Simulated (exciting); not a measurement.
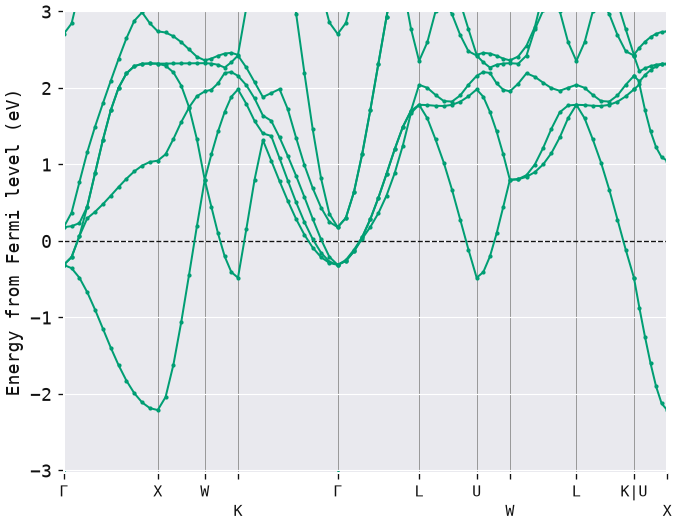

Band structure. Energies are counted from the Fermi level.

What lattice type does the k path imply?

Answer. A face-centred cubic lattice: the path Γ–X–W–K–Γ–L–U–W–L–K|U–X runs through the special points of its Brillouin zone.

The exciting input:

```xml
<input>
  <title>ScS</title>
  <structure speciespath="./" tshift="false">
    <crystal scale="1">
      <basevect>0.000000000000 4.881162579908 4.881162579908</basevect>
      <basevect>4.881162579908 0.000000000000 4.881162579908</basevect>
      <basevect>4.881162579908 4.881162579908 0.000000000000</basevect>
    </crystal>
    <species speciesfile="Sc.xml" rmt="2">
      <atom coord="0.500000000000 0.500000000000 0.500000000000"/>
    </species>
    <species speciesfile="S.xml" rmt="1.9">
      <atom coord="0.000000000000 0.000000000000 0.000000000000"/>
    </species>
  </structure>
  <groundstate do="fromscratch" ngridk="9 9 9" rgkmax="8.5" gmaxvr="14" lmaxapw="10" lmaxmat="10" lmaxvr="8" xctype="GGA_PBE_R" stype="Fermi Dirac" swidth="0.00183747" nempty="14" ValenceRelativity="iora*" epsengy="1e-05" epspot="1e-05" maxscl="60" outputlevel="high"/>
  <properties>
    <bandstructure>
      <plot1d>
        <path steps="80">
          <point coord="0 0 0" label="G"/>
          <point coord="0.5 0 0.5" label="X"/>
          <point coord="0.5 0.25 0.75" label="W"/>
          <point coord="0.375 0.375 0.75" label="K"/>
          <point coord="0 0 0" label="G"/>
          <point coord="0.5 0.5 0.5" label="L"/>
          <point coord="0.625 0.25 0.625" label="U"/>
          <point coord="0.5 0.25 0.75" label="W"/>
          <point coord="0.5 0.5 0.5" label="L"/>
          <point coord="0.375 0.375 0.75" label="K" breakafter="true"/>
          <point coord="0.625 0.25 0.625" label="U"/>
          <point coord="0.5 0 0.5" label="X"/>
        </path>
      </plot1d>
    </bandstructure>
    <dos nwdos="300" winddos="-0.6 0.5" inttype="tetra" ngrdos="100" nsmdos="2"/>
  </properties>
</input>
```

System: rocksalt ScS, space group Fm-3m (No. 225), 2 atoms in the primitive cell.

Method: revPBE, all-electron LAPW+lo, shipped species files, valence relativity iora*, no spin polarisation, no spin-orbit coupling, 9×9×9 k mesh, Fermi-Dirac smearing of 0.05 eV (exciting sodium).

Is there a gap at the Fermi level?

Answer. A metal: 3 bands cross the Fermi level along this path.

On which lines of the path do bands cross the Fermi level?

Answer. Bands cross the Fermi level on Γ–X, X–W, W–K, K–Γ, Γ–L, L–U, U–W and L–K, and not on W–L and U–X.

Which levels at K lie nearest to the Fermi level?

Answer. At K the nearest levels lie 0.48 eV below and 1.98 eV above the Fermi level.

An odd number of electrons without spin polarisation forces a metal. Bands are joined in order of energy, so crossings between the computed points show as kinks or gaps.

Timing: the revPBE band structure behind this (2 atoms in its input) needed 1.8 min (wall time) on one thread of Arm Neoverse V1. Launch command: `OMP_NUM_THREADS=1 exciting_smp`. The host was shared with other jobs, which can slow a run.
